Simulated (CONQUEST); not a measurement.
## PbO: 7 runs along one coordinate

System: PbO (4 atoms in the cell).
Method: Kohn-Sham DFT of a periodic cell, PBEsol, PseudoDojo NC PBEsol, no spin polarisation (CONQUEST 1.3).

The 7 runs differ only in the geometry, by an even scaling of the cell at fixed fractional positions. The structure derives from an entry of the Crystallography Open Database.

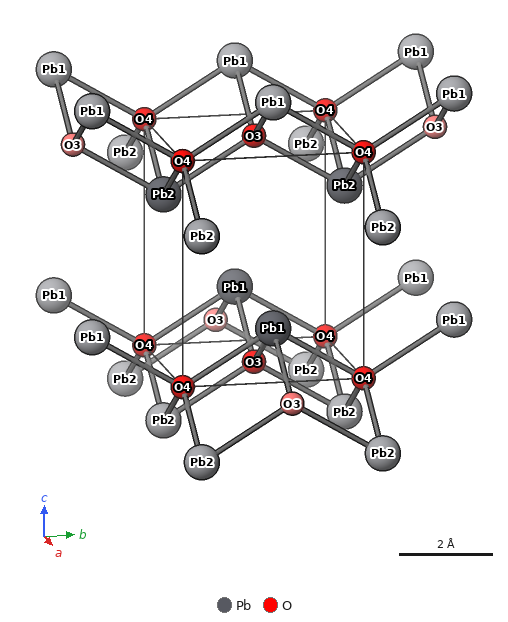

Figure 1. The structure of run 4 (ball-and-stick view of the cell of the calculation, seen slightly off an axis; neighbours outside the cell are drawn fainter; atoms are numbered from 1 in the order of the input). An atom can appear more than once, as a periodic image.

**Input of run 4**
```
IO.Title PbO
IO.Coordinates coords.dat
IO.FractionalAtomicCoords T
IO.Iprint 2
IO.Iprint_init 1
General.NumberOfSpecies 2
General.PseudopotentialType hamann
AtomMove.TypeOfRun static
AtomMove.FullStress T
Grid.PointsAlongX 48
Grid.PointsAlongY 48
Grid.PointsAlongZ 60
DM.SolutionMethod diagon
Diag.MPMesh T
Diag.GammaCentred T
Diag.MPMeshX 7
Diag.MPMeshY 7
Diag.MPMeshZ 6
Diag.kT 0.00183747
minE.SCTolerance 1e-6
SC.MaxIters 100
IO.AtomChargeOutput T
%block ChemicalSpeciesLabel
1 207.200 Pb
2 16.000 O
%endblock
```

Command:
```bash
OMP_NUM_THREADS=1 Conquest
```

Lattice vectors (Å) and fractional positions of run 4:
```
   3.990000    0.000000    0.000000
   0.000000    3.990000    0.000000
   0.000000    0.000000    5.010000
Pb  0.000000  0.500000  0.240000
Pb  0.500000  0.000000  0.760000
O   0.500000  0.500000  0.000000
O   0.000000  0.000000  0.000000
```

Run 6 has the same physical settings and fractional positions; its lattice vectors (Å) are:
```
   4.042506    0.000000    0.000000
   0.000000    4.042506    0.000000
   0.000000    0.000000    5.075929
```

**Results, with one run withheld**

| run | volume per atom (Å³) | free energy per atom, from the lowest run given (meV) | pressure (GPa) | gap on the mesh (eV) |
| --- | --- | --- | --- | --- |
| 1 | 18.744 | 38.92 | 8.33 | 1.23 |
| 2 | 19.142 | 20.96 | 6.06 | 1.26 |
| 3 | 19.541 | 8.93 | 3.46 | 1.30 |
| 4 | 19.940 | 2.58 | 1.78 | 1.33 |
| 5 | 20.339 | 0.00 | 0.32 | 1.36 |
| 6 | 20.738 | ? | ? | ? |
| 7 | 21.136 | 7.08 | −2.97 | 1.41 |

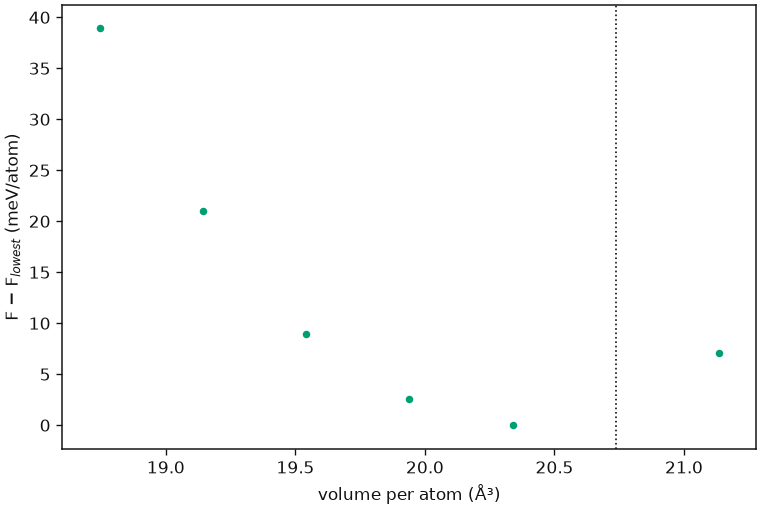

Figure 2. Free energy per atom of the runs given; the dotted line marks run 6.

What should run 6 give?

A cubic polynomial in V^(−2/3) (the Birch–Murnaghan form), fitted to the 6 runs given, misses them by at most 0.25 meV per atom. With x = V^(−2/3) − 0.13672 Å⁻², it reads F = 4.4206 + 3366.9 x + 6.7866e+05 x² + 5.5891e+06 x³ (meV per atom). At run 6 it gives 1.92 meV per atom, and the run itself gives 1.32. The slope of the fit gives a pressure −dF/dV of −1.42 GPa there, and the run prints −1.40 GPa. The fit has its minimum at 20.350 Å³ per atom, where V d²F/dV² gives 80.1 GPa. Cell shape and fractional positions are held, so this is the stiffness under even scaling; the relaxed bulk modulus wasn't computed and can be far lower in a crystal of layers, chains or molecules like this one. The fit misses that run by 0.60 meV per atom. The gap on the mesh goes, without turning, from 1.23 eV in run 1 to 1.41 eV in run 7; run 6 has 1.39 eV. These are gaps of this functional on this mesh, which can miss the band edges; they aren't the measured gap.

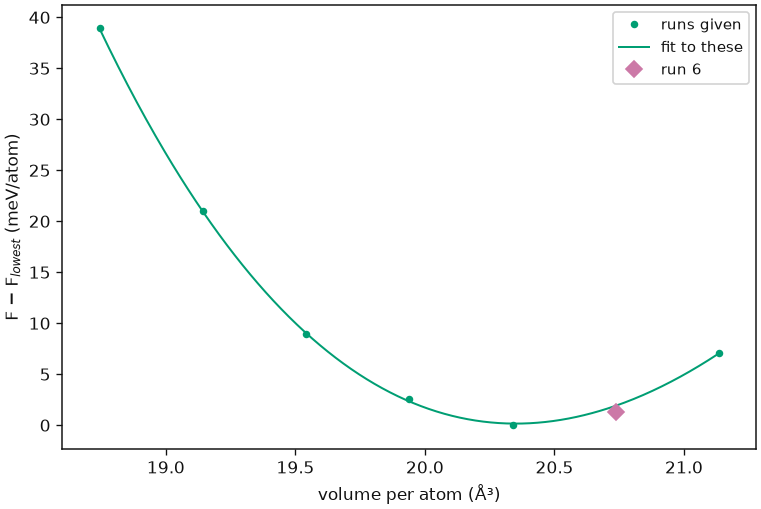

Figure 3. The fit and the withheld run.

**Some lines of the output (run 6)**
```
[...]
      Using Fermi-Dirac smearing
          DFT Total Energy                 :      -173.125791188231915 Ha
          Free Energy (E-TS)               :      -173.603239136360457 Ha
          DFT Total Energy                 :      -172.834238281440378 Ha
          DFT Total Energy                 :      -173.459550471346887 Ha
          DFT Total Energy                 :      -173.445318074501557 Ha
          DFT Total Energy                 :      -173.463854229868730 Ha
          DFT Total Energy                 :      -173.463991841765676 Ha
          DFT Total Energy                 :      -173.463995585263632 Ha
          DFT Total Energy                 :      -173.463995908755152 Ha
      |* DFT total energy        =      -173.463995908755152 Ha
    force: Average pressure:     -1.39726042 GPa
```

Notes: Spin–orbit coupling is left out, which matters for Pb. With a small basis of atomic orbitals these values can differ much from converged plane-wave results.

Run times: 7 timed runs behind this (PBEsol equation of state) needed 2.9 to 3.4 min of wall time each (median 3.2 min), on one thread of Intel Xeon at 2.5 GHz (Skylake/Cascade Lake). The hosts were shared with other jobs, which can slow a run.
